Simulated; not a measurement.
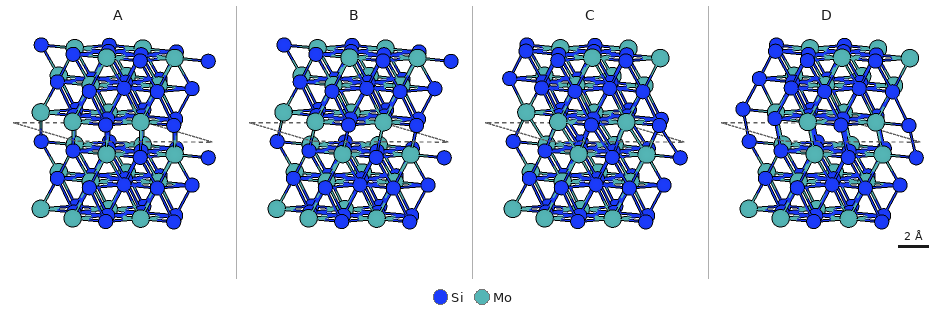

Frames of a one-coordinate scan of crystalline Si2Mo (P6_222). Style: ball-and-stick. Shown: the layers on both sides of the dashed plane, from the side, nearly along that plane.

Theory: DFT PBEsol, scalar-relativistic, plane waves, PAW. (plane-wave cutoff 420 eV; k-point mesh 10 × 10 × 3; occupations gaussian; smearing width 0.15 eV; no spin polarisation). Energies (free energies at the smearing named) are counted from the relaxed crystal.

Which coordinate changes from frame to frame?

The crystal above a cut along the (0 0 1) plane of the conventional cell (between a plane of Mo/Si below and one of Mo/Si above, 2.19 Å apart) is slid rigidly by fractions of an in-plane lattice vector 4.57 Å long (a generalised stacking fault). In the frames the slip is 0.00 (A), 0.10 (B), 0.20 (C), 0.40 (D). One cut stands in each cell, which starts 13.1 Å high; nothing is relaxed, and the dashed outline marks the cut. Their energies are 0 mJ/m², 615 mJ/m², 1863 mJ/m², 3325 mJ/m².

Time and hardware: 6 of the runs behind this (PBEsol single point; inputs of 18 atoms) needed 39 to 85 s of wall time each (median 83 s), on 2 threads of Arm Neoverse V1. The hosts were shared, so the times are rough. The program was a development build.
